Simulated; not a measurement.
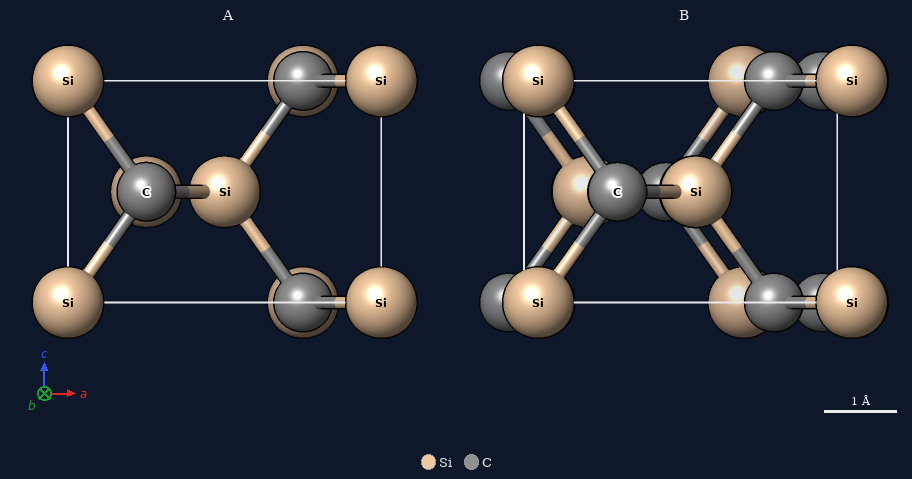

Two geometries of an interface cell of composition SiC, drawn at one scale. One is the start of a relaxation, the other its converged end. The picture is a ball-and-stick view of the cell of the calculation, reduced to other axes, seen along the b axis. Lengths and directions refer to the drawn axes.

Method: DFT PBEsol, scalar-relativistic, plane waves, PAW. Settings: plane-wave cutoff 420 eV; k-point mesh 10 × 6 × 2; occupations gaussian; smearing width 0.05 eV; no spin polarisation; cell relaxed at fixed a, b, alpha, beta, gamma; force threshold 0.02 eV/Å; at most 45 steps.

**Which of the two is the end point?**

Structure B is the relaxed one. Case: antiphase boundary on (1 1 0), species swapped. The largest moves relative to the cell, 0.22 Å, are those of Si atoms. Largest moves by element: Si 0.22 Å, C 0.22 Å. Cell: a unchanged at 4.357 Å, b 18.485 → 18.643 Å (+0.9 %), c unchanged at 3.081 Å. Volume +0.9 %. Some distances before and after: Si–Si 1.887 → 2.301 Å, C–C 1.887 → 1.608 Å, C–Si 1.887 → 1.921 Å, C–Si 1.887 → 1.870 Å. Bond angles that change, for instance: C–Si–Si 109.5° → 104.2°, Si–C–Si 109.5° → 105.4°, C–Si–C 109.5° → 113.4°. After 4 accepted moves (6 points after the start) the energy has fallen by 4.396 eV per cell of the calculation. The largest force component goes from 8.3 to 0.011 eV/Å. The pressure goes from 8.46 to 1.31 GPa. The line search rejected the trial step at point 2 of the run, counted from 0. The SCF was repeated once at an unchanged geometry on a basis and grid sized afresh for the cell, which shifted the energy by 3.9 meV per cell of the calculation at most.

The PBEsol cell relaxation behind this (24 atoms in its input) took 6 min of wall time on 2 threads of AMD EPYC 7R43 (Zen 3), with a peak memory of 1.1 GiB. Command: `dft run input.yaml --threads 2 --pin off --max-ram 5120MiB --backend cpu --events-out ev --progress --plain --runs-dir out`. The host was shared, so the time is rough. The program was a development build.
